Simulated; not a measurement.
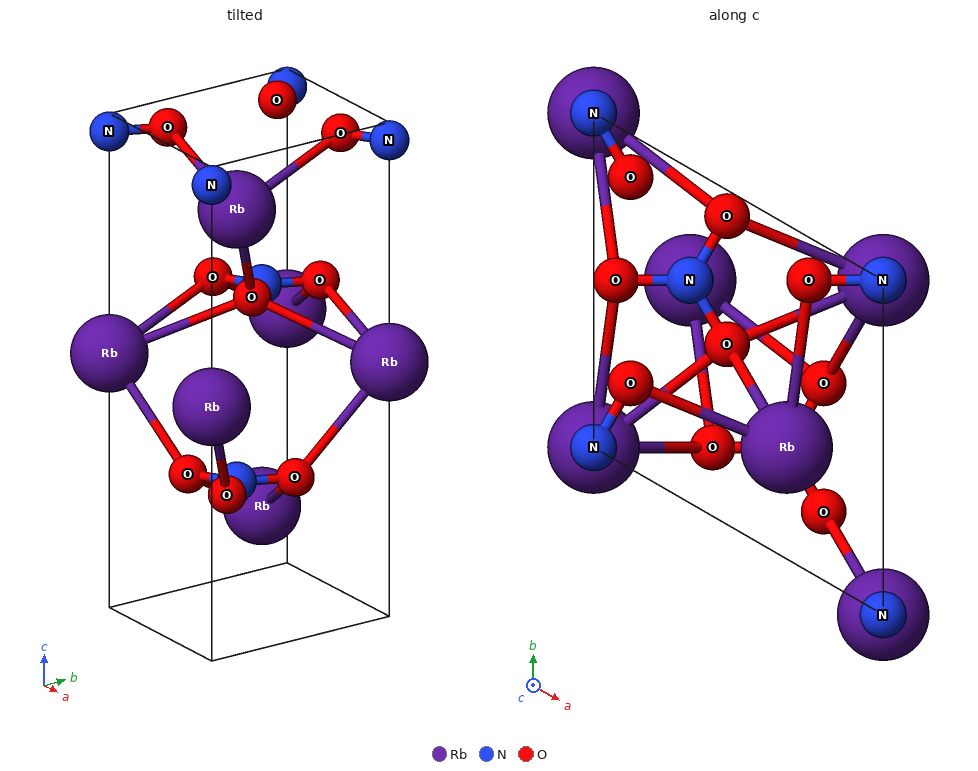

A ball-and-stick rendering, viewed slightly off an axis and along the c axis. The parallelepiped is the conventional unit cell. Cell: a = 5.72 Å, b = 5.72 Å, c = 10.17 Å, α = 90.00°, β = 90.00°, γ = 120.00°.

The structure was taken from a structure listed in the Materials Project. Earlier steps of the study may have refined or changed the cell and positions. It went into a calculation with the program.

Summary of the structure:

Answer. Chemical formula RbNO$_{3}$. The lattice is rhombohedral (trigonal R) and the space group R3m (No. 160). It has 15 atoms to the cell (3 Rb, 3 N, 9 O). Coordination numbers (contacts within bonding distance): Rb 9, N 3 and O 4.

Results below were computed with DFT PBE, scalar-relativistic, plane waves, PAW; the settings were plane waves up to 420 eV, k-points about 0.24 Å⁻¹ apart, Gaussian smearing of 0.02 eV, no spin polarisation.

Metal or not?

Answer. An insulator at this level, with a gap of 3.12 eV, direct.

What does a Bader analysis give?

Answer. Rb +0.90 e; N +0.83 e; O -0.58 e.

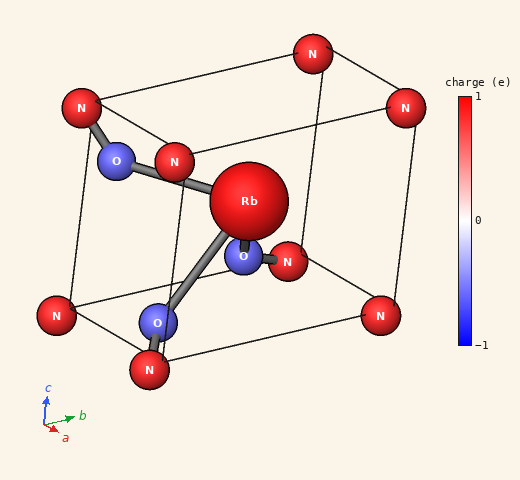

The atoms coloured by those charges. The run's cell of 5 atoms is drawn, so axes and origin can differ from the first picture.

Has the structure come to rest?

Answer. Yes. All forces vanish to within 0.01 eV/Å. The pressure is 0.0 GPa, close to zero.

Time and hardware: the PBE single point behind this (5 atoms in its input) took 32 s of wall time on one thread of AMD EPYC 9R45 (Zen 5), with a peak memory of 0.56 GiB. The command was `dft run input.yaml --threads 1 --pin off --max-ram 2560MiB --backend cpu --events-out ev --progress --plain --runs-dir out`. The host was shared with other jobs. The program was a development build.
